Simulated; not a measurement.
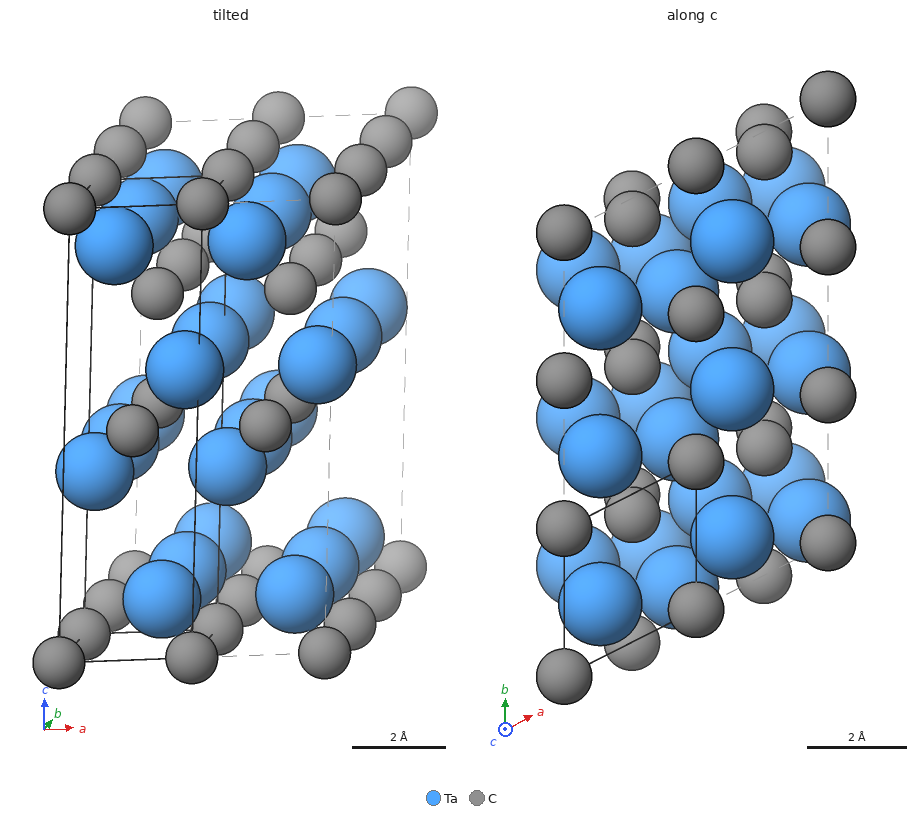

A spheres-only rendering, viewed slightly off an axis and along the c axis. A 2×3×1 array of cells is drawn; the unit cell has the solid edges.

Ta₄C₃, a = 3.01 Å, b = 3.03 Å, c = 9.88 Å, α = 82.43°, β = 87.94°, γ = 63.11°.

Computed with an electronic-structure code, DFT PBEsol, scalar-relativistic, plane waves, PAW. Settings: E_cut = 420 eV, k-points about 0.20 Å⁻¹ apart, Gaussian smearing of 0.15 eV, no spin polarisation.

**Is the electronic structure metallic or gapped?**

No gap: in this calculation bands cross the Fermi level.

**Would the cell expand or shrink if it could?**

The computed pressure is 45.2 GPa (compressed: it would expand). The stress isn't hydrostatic: its largest component is 54.6 GPa in size.

The cell started as a structure listed in the Materials Project. The cell was then strained or its atoms displaced on purpose. It was run through an electronic-structure code as a DFT input.

At this level of theory the run's own cell isn't at rest (compressed, at 45 GPa and forces up to 10.9 eV/Å), so its distances can differ from those at equilibrium, the more so the softer the solid.

Run time: the PBEsol single point behind this (7 atoms in its input) took 6.1 min on 2 threads of Intel Xeon at 2.5 GHz (Skylake/Cascade Lake), with a peak memory of 1.9 GiB. Command: `dft run input.yaml --threads 2 --pin off --max-ram 5120MiB --backend cpu --events-out ev --progress --plain --runs-dir out`. The host was shared, and the program was a development build.
